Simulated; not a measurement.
MnPt

Input file:

```
crystal:
  lattice:
    - [2.8760784365, 2.8760784365, 0.0]
    - [2.8760784365, -2.8760784365, 0.0]
    - [-2.8760784365, 0.0, -3.4879304827]
  atoms:
    - { symbol: Mn, position: [0.4739228252, 0.4739228252, 0.0], spin: 4.12 }
    - { symbol: Mn, position: [-0.0260771748, -0.0260771748, 0.0], spin: 4.12 }
    - { symbol: Pt, position: [0.2573436518, 0.7573436518, 0.5], spin: 0.48 }
    - { symbol: Pt, position: [0.7573436518, 0.2573436518, 0.5], spin: 0.48 }
basis:
  ecutwfc: 420
kpoints:
  mp_grid: { grid: [18, 18, 18] }
hamiltonian:
  xc: pbesol
scf:
  occupations: { method: gaussian, width: 0.15 }
output:
  forces: true
  stress: true
  eigenvalues: true
  populations: true
  write_density: true
  write_potential: true
  elf: true
  volumetric_format: npy
magnetization:
  spin_polarized: true
```

Command:

```sh
dft run input.yaml --threads 2 --pin off --max-ram 5120MiB --backend cpu --events-out ev --progress --plain --runs-dir out
```

Space group Pmm2; not relaxed (largest force 1.0 eV/Å); the SCF solution may not be the lowest one; the program warned that another magnetic order may lie lower; spin-polarised.

The calculation used DFT PBEsol, scalar-relativistic, plane waves, PAW.

What can the converged valence pseudo-density, electron localisation function and spin density tell about the bonding?

Answer. Mn–Pt (2.58 Å): the density is about 0.42 e/Å³ at the midpoint; the ELF is about 0.30 at the midpoint.
Mn–Mn (2.88 Å): ρ at the midpoint is about 0.19 e/Å³; the ELF is about 0.20 at the midpoint; no localised pair shows between them.
Pt–Pt (2.88 Å): the density is about 0.34 e/Å³ at the midpoint; the ELF is about 0.30 at the midpoint (no shared electron pair shows on this line).
Mn–Pt (2.79 Å): ρ at the midpoint is about 0.29 e/Å³; the ELF is about 0.30 at the midpoint; no shared electron pair shows on this line.
The largest spin moments sit on Mn: +3.7 μB (×2) in one cell of 4 atoms, with smaller moments on other sites: Pt (up to +0.43 μB): parallel moments (a ferromagnetic arrangement) in this solution. The cell of the calculation (4 atoms) carries 8.5 μB of net spin moment.

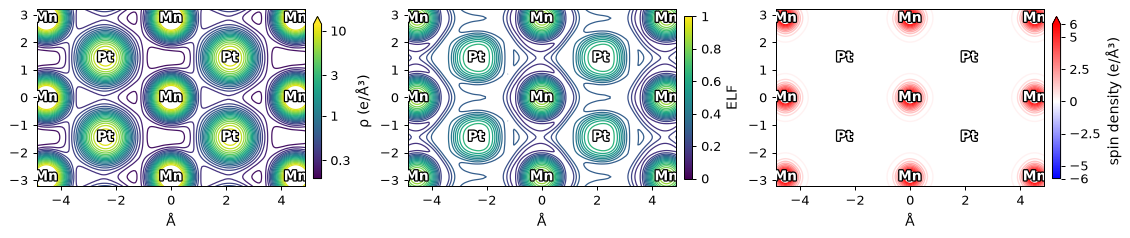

Computed valence pseudo-density, electron localisation function and spin density on the (110) plane of the calculation cell, in this order. 

Cost: the PBEsol single point behind this (4 atoms in its input) took 96 s of wall time on 2 threads of AMD EPYC 9R45 (Zen 5), with a peak memory of 3 GiB. The host was shared with other jobs. The program was a development build.
